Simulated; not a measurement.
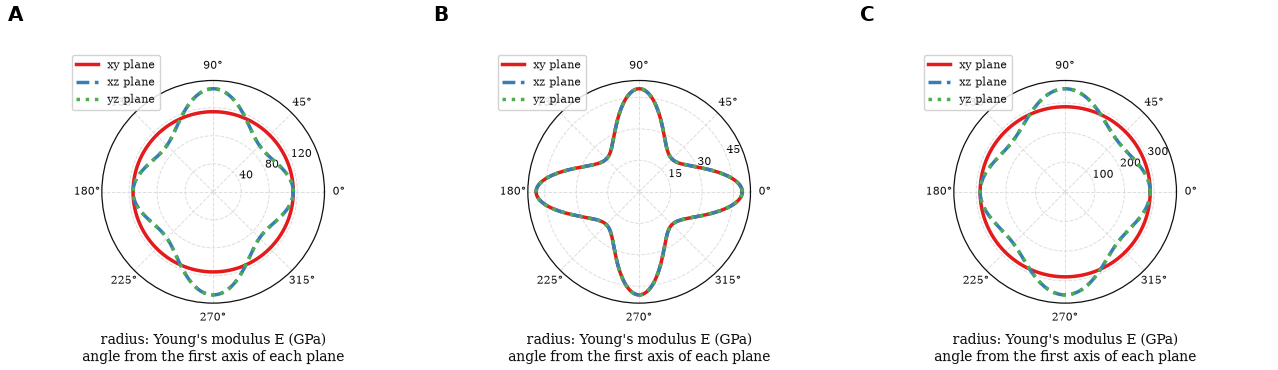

Each panel shows the Young's modulus as a function of direction in the xy, xz and yz planes for one of these solids: AgBr, Fm-3m (No. 225), 23.6 Å³/atom; GaAs, P6_3mc (No. 186), 22.7 Å³/atom; GaN, P6_3mc (No. 186), 11.3 Å³/atom.

Method: plane-wave DFT, no spin polarisation; elastic constants in Voigt order on the axes of the given cell. Level: PBE.

Which panel belongs to which solid?

Answer. A is GaAs (E along x, y, z: 114, 114, 147 GPa); B is AgBr (E along x, y, z: 49.1, 49.1, 49.1 GPa); C is GaN (E along x, y, z: 287, 287, 348 GPa).

For GaN, limits of the calculation: cell stressed by over 3 GPa.

Timing: 3 timed runs behind this (PBE elastic-constant) needed 9.6 s to 3 min of wall time each, on 2 threads of Arm Neoverse N1 or Intel Xeon at 2.5 GHz (Skylake/Cascade Lake). Shared hosts; development build.
